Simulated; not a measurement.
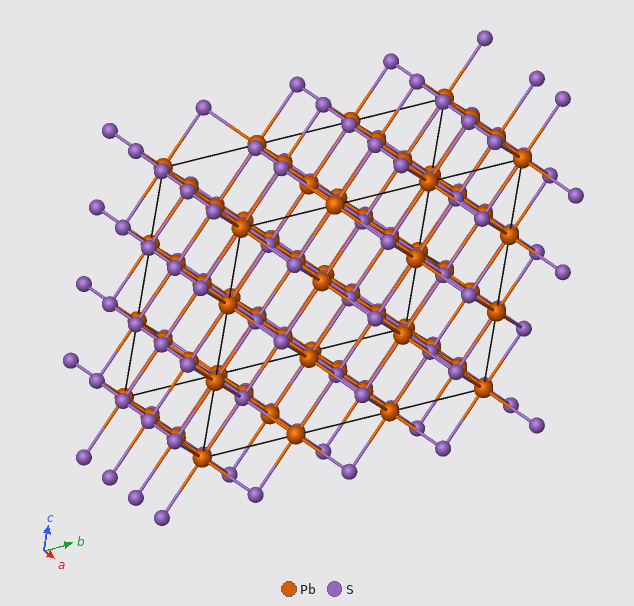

Ball-and-stick representation of a periodic structure, projected slightly off an axis. The parallelepiped is the simulation cell. Some atoms of the next cells are drawn as well.

The cell is given by a = 12.583 Å, b = 12.583 Å, c = 12.583 Å, α = 60.00°, β = 60.00°, γ = 60.00°.

Treated as bonds: Pb–S up to 3.26 Å (cut-off distances).

The composition is Pb27S26.

Question: State the lattice type.

Answer: Face-centred cubic.

Question: To which atoms is each S bonded?

Answer: Six Pb in an octahedral arrangement at about 3.0 Å.

Question: Is the bonded network molecular, chain-like, layered or three-dimensional?

Answer: The bonds build a three-dimensional framework.

The initial geometry was a measured structure from the Crystallography Open Database, repeated into a supercell with a point defect put in. Earlier steps of the study, as a rule a relaxation of our own, may have changed the cell and positions, so they can lie some per cent off the listed ones. It was run through an electronic-structure code as a DFT input.

Run time: the run behind this (53 atoms in its input) took 60 s of wall time on 4 threads of Arm Neoverse V1, with a peak memory of 6.2 GiB. The host was shared, so the time is rough. The program was a development build.
